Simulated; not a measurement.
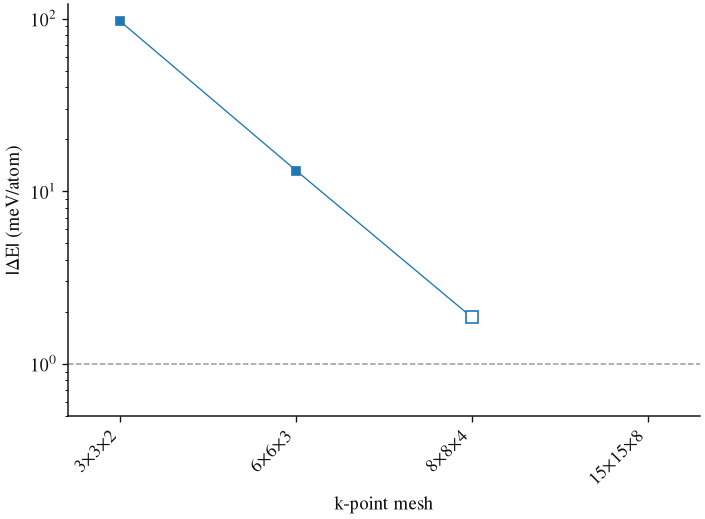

One cell, run at 4 values of the k-point mesh.
Ca (Cmcm, 2 atoms in the cell); the program, DFT, PBEsol, all-electron LAPW, scalar-relativistic; cutoff 88.93 eV, Fermi–Dirac smearing of 0.05 eV.
ΔE is the free energy less its value at the densest setting, 15×15×8.
Dashed lines or grey bands mark the tolerance: 1 meV/atom.
On logarithmic panels, open markers lie below the reference value and filled ones above.

Q: What is enough for the free energy to 1 meV/atom?

A: The free energy at the last setting but one, 8×8×4, is still more than 1 meV/atom from the densest setting's value, so the scan doesn't show it converged. It is off by 96 meV/atom at 3×3×2, 13 meV/atom at 6×6×3 and 1.9 meV/atom at 8×8×4 (on both sides of it).

Time and hardware: 4 timed runs behind this (inputs of 2 atoms) needed 1.4 to 25 s of wall time each, on one thread (processor not recorded). The program was a development build.
